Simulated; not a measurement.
**Run report: VInO4, band-structure calculation (part 2 of 2)**

VInO4 (12 atoms in the cell); DFT, r2SCANh, plane waves, PAW, no spin polarisation; cutoff 500 eV, 4×4×4 k-mesh, fixed occupations. The structure derives from a Materials Project entry. The geometry comes from this level: r2SCAN.

## Output, continued
```
  k-point 2: bands = ["-60.8835", "-60.8835", "-33.1040", "-33.1040", "-33.0480", "-33.0480", "-32.9590", "-32.9590", "-11.2539", "-11.2539", "-10.6893", "-10.6893", "-10.4155", "-10.4155", "-10.0105", "-10.0105", "-5.4620", "-5.4620", "-5.4095", "-5.4095", "-5.2934", "-5.2934", "-5.2107", "-5.2107", "-5.0875", "-5.0875", "1.7530", "1.7530", "3.3792", "3.3792", "3.5686", "3.5686", "4.0457", "4.0457", "4.2447", "4.2447", "4.7865", "4.7865", "5.1680", "5.1680", "6.1092", "6.1092", "6.3401", "6.3401", "7.0499", "7.0499", "7.3075", "7.3075", "7.6103", "7.6103", "11.2271", "11.2271", "11.5701", "11.5701", "11.6516", "11.6516", "13.3815"]
  k-point 29: bands = ["-60.8835", "-60.8835", "-33.1048", "-33.1048", "-33.0479", "-33.0479", "-32.9586", "-32.9586", "-11.0497", "-11.0497", "-10.7566", "-10.7566", "-10.4238", "-10.4238", "-10.1612", "-10.1612", "-5.4621", "-5.4621", "-5.4125", "-5.4125", "-5.3206", "-5.3206", "-5.2280", "-5.2280", "-5.0574", "-5.0574", "1.8424", "1.8424", "2.9404", "2.9404", "3.7107", "3.7107", "4.1515", "4.1515", "4.6724", "4.6724", "5.1624", "5.1624", "5.3611", "5.3611", "5.8481", "5.8481", "6.2509", "6.2509", "6.8220", "6.8220", "6.9361", "6.9361", "7.3203", "7.3203", "11.3964", "11.3964", "11.5345", "11.5345", "12.0470", "12.0470", "13.3135"]
```

## File v_z.tsv
```
# z_ang	v_es[eV]	v_tot[eV]
# format = dft-planar-average/11
# xc	r2scanh
# density_cutoff_ev	2000
# datasets	V=:simpson_from_first_knot:soft:fock:shift=0	In=:simpson_from_first_knot:soft:fock:shift=0	O=:simpson_from_first_knot:soft:fock:shift=0
# lattice	4.737375377	0.000000000	0.019441972
# lattice	0.000000000	5.631302271	0.000000000
# lattice	-0.205561006	0.000000000	4.937532327
# sites	12
# site	23	-0.051390251	4.612324455	1.234383082
# site	23	-0.154170754	1.018977816	3.703149245
# site	49	2.317297437	1.686326284	1.244104068
# site	49	2.214516935	3.944975987	3.712870231
# site	8	0.902715658	0.544809422	2.255498942
# site	8	3.731879217	0.544809422	0.232709193
# site	8	3.629098714	5.086492850	2.701475357
# site	8	0.799935155	5.086492850	4.724265105
# site	8	1.097255272	3.511312345	1.925532298
# site	8	3.537339603	3.511312345	0.562675837
# site	8	3.434559100	2.119989926	3.031442000
# site	8	0.994474769	2.119989926	4.394298462
0.000000	7.093518e0	-3.895543e0
0.123545	7.023104e0	-3.916956e0
0.247090	6.690168e0	-4.117109e0
0.370636	6.117569e0	-4.535131e0
0.494181	5.348417e0	-5.256235e0
0.617726	4.508090e0	-6.161475e0
0.741271	3.976804e0	-6.805406e0
0.864817	3.812119e0	-7.090546e0
0.988362	3.778476e0	-7.185336e0
1.111907	3.896051e0	-7.060027e0
1.235452	4.051342e0	-6.885828e0
1.358998	3.896051e0	-7.060027e0
1.482543	3.778476e0	-7.185336e0
1.606088	3.812119e0	-7.090546e0
1.729633	3.976804e0	-6.805406e0
1.853179	4.508090e0	-6.161475e0
1.976724	5.348417e0	-5.256235e0
2.100269	6.117569e0	-4.535131e0
2.223814	6.690168e0	-4.117109e0
2.347359	7.023104e0	-3.916956e0
2.470905	7.093518e0	-3.895543e0
2.594450	7.023104e0	-3.916956e0
2.717995	6.690168e0	-4.117109e0
2.841540	6.117569e0	-4.535131e0
2.965086	5.348417e0	-5.256235e0
3.088631	4.508090e0	-6.161475e0
3.212176	3.976804e0	-6.805406e0
3.335721	3.812119e0	-7.090546e0
3.459267	3.778476e0	-7.185336e0
3.582812	3.896051e0	-7.060027e0
3.706357	4.051342e0	-6.885828e0
3.829902	3.896051e0	-7.060027e0
3.953448	3.778476e0	-7.185336e0
4.076993	3.812119e0	-7.090546e0
4.200538	3.976804e0	-6.805406e0
4.324083	4.508090e0	-6.161475e0
4.447629	5.348417e0	-5.256235e0
4.571174	6.117569e0	-4.535131e0
4.694719	6.690168e0	-4.117109e0
4.818264	7.023104e0	-3.916956e0
```

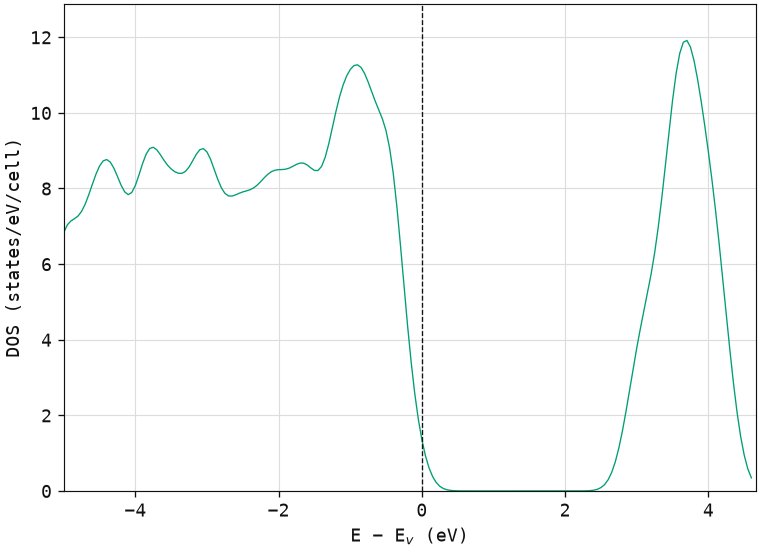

**Figure 1.** Density of states (the curve is built from the levels of the k mesh with Gaussians 0.4 eV wide, which also blur the band edges), with energies from the valence-band top. There is a gap of 2.77 eV on the k-point mesh. Small ripples come from the finite k-point mesh.

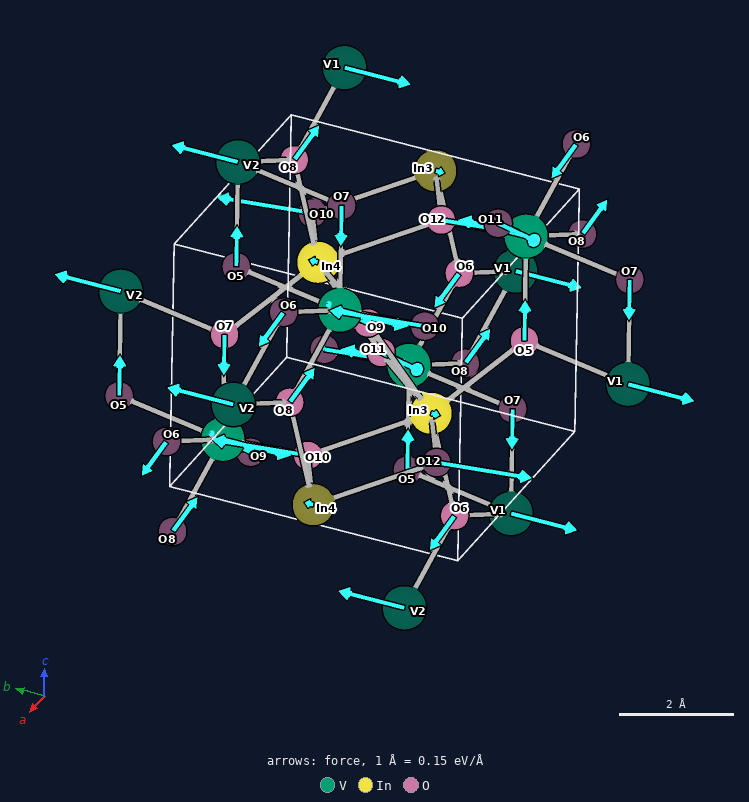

**Figure 2.** Forces on the atoms as teal arrows (ball-and-stick view of the cell of the calculation, seen at an oblique angle; neighbours outside the cell are drawn fainter; atoms are numbered from 1 in the order of the input). The largest act on O9, O10, O11, O12 (0.28 eV/Å); V1, V2 (0.20 eV/Å); O5, O6, O7, O8 (0.12 eV/Å). The geometry is not a stationary point of this energy.

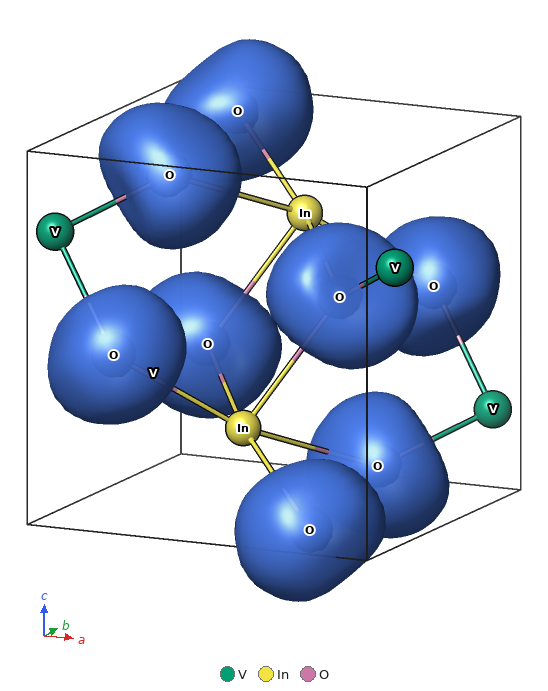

**Figure 3.** Isosurface of the electron localisation function at 0.6 (blue), seen slightly off an axis. Only the valence region is drawn (cores and ρ < 0.01 e/Å³ removed). Sticks mark near contacts. The outline is the cell set on symmetry axes. Values along some short contacts: V–O (1.73 Å): the ELF is about 0.30 at the midpoint. In–O (2.08 Å): the ELF is about 0.15 at the midpoint. The fields are those of the smooth PAW valence density.

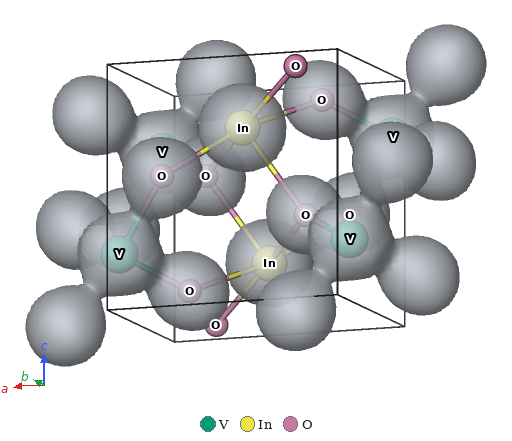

**Figure 4.** Isosurface of the valence pseudo-density at 0.8 e/Å³ (grey), seen at an oblique angle. Sticks mark near contacts. The outline is the cell set on symmetry axes. At this value the density breaks into separate islands; it holds about 75 % of the electrons treated as valence (semicore included). It is pinched off along the In–O (2.08 Å) and In–O (2.15 Å) contacts. On the grid the lowest density along these lines, outside the cores, is 1.3 e/Å³ (V–O, 1.73 Å), 0.6 e/Å³ (In–O, 2.08 Å), 0.96 e/Å³ (V–O, 1.85 Å) and 0.5 e/Å³ (In–O, 2.15 Å).

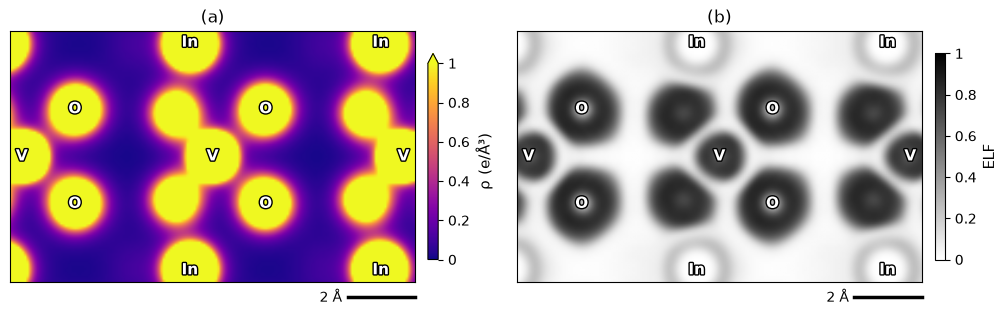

**Figure 5.** (a) valence pseudo-density; (b) ELF on the (101̄) plane of the conventional cell. The section cuts through V, In and O sites. Away from the nuclei the density in this plane falls to 0.02 e/Å³ at its lowest. The strong features right at V lie inside the PAW spheres (semicore, d or f shells) and say nothing about bonding.

This output came from the following input.

## Input file
```yaml
crystal:
  lattice:
    - [4.7373753773, 0.0, 0.0194419716]
    - [0.0, 5.6313022712, 0.0]
    - [-0.2055610055, 0.0, 4.9375323268]
  atoms:
    - { symbol: V, position: [0.0, 0.819051124, 0.25] }
    - { symbol: V, position: [0.0, 0.180948876, 0.75] }
    - { symbol: In, position: [0.5, 0.299455828, 0.25] }
    - { symbol: In, position: [0.5, 0.700544172, 0.75] }
    - { symbol: O, position: [0.2103373742, 0.096746613, 0.4559786994] }
    - { symbol: O, position: [0.7896626258, 0.096746613, 0.0440213006] }
    - { symbol: O, position: [0.7896626258, 0.903253387, 0.5440213006] }
    - { symbol: O, position: [0.2103373742, 0.903253387, 0.9559786994] }
    - { symbol: O, position: [0.2484959391, 0.6235346952, 0.3890001969] }
    - { symbol: O, position: [0.7515040609, 0.6235346952, 0.1109998031] }
    - { symbol: O, position: [0.7515040609, 0.3764653048, 0.6109998031] }
    - { symbol: O, position: [0.2484959391, 0.3764653048, 0.8890001969] }
kpoints:
  mp_grid: { grid: [4, 4, 4] }
  band_path:
    path:
      - [0.0, 0.0, 0.0]
      - [0.0, 0.5, 0.0]
      - [0.0, 0.5, 0.5]
      - [0.0, 0.0, 0.5]
      - [-0.5, 0.0, 0.5]
      - [-0.5, 0.5, 0.5]
      - [-0.5, 0.5, 0.0]
      - [-0.5, 0.0, 0.0]
    npoints: 1
hamiltonian:
  xc: r2scanh
scf:
  occupations: { method: fixed }
  n_extra_bands: 7
output:
  forces: true
  stress: true
  eigenvalues: true
  write_density: true
  write_potential: true
  elf: true
  volumetric_format: npy
```

Launch command:
```bash
dft run input.yaml --threads 4 --pin off --max-ram 7372MiB --backend cpu --events-out ev --progress --plain --runs-dir out
```

## Summary

- outcome: converged
- space group (tolerance 0.01 Å): P2/c (13)
- electrons treated: 100
- free energy: −21608.7551 eV
- Fermi energy: 7.973 eV
- gap on the k-point mesh: 2.77 eV
- pressure: −2.79 GPa
- largest force (length of the vector): 0.281 eV/Å
- hardware: 4 threads of Intel Xeon (Granite Rapids), 32 GiB of memory available, shared host
- wall time: 2.4 min (CPU time 8.8 min)
- peak memory: 6 GiB

## Remarks

The program warns: the exchange loop's threshold is looser than advised for the stress; the SCF threshold is looser than advised for the printed stress.
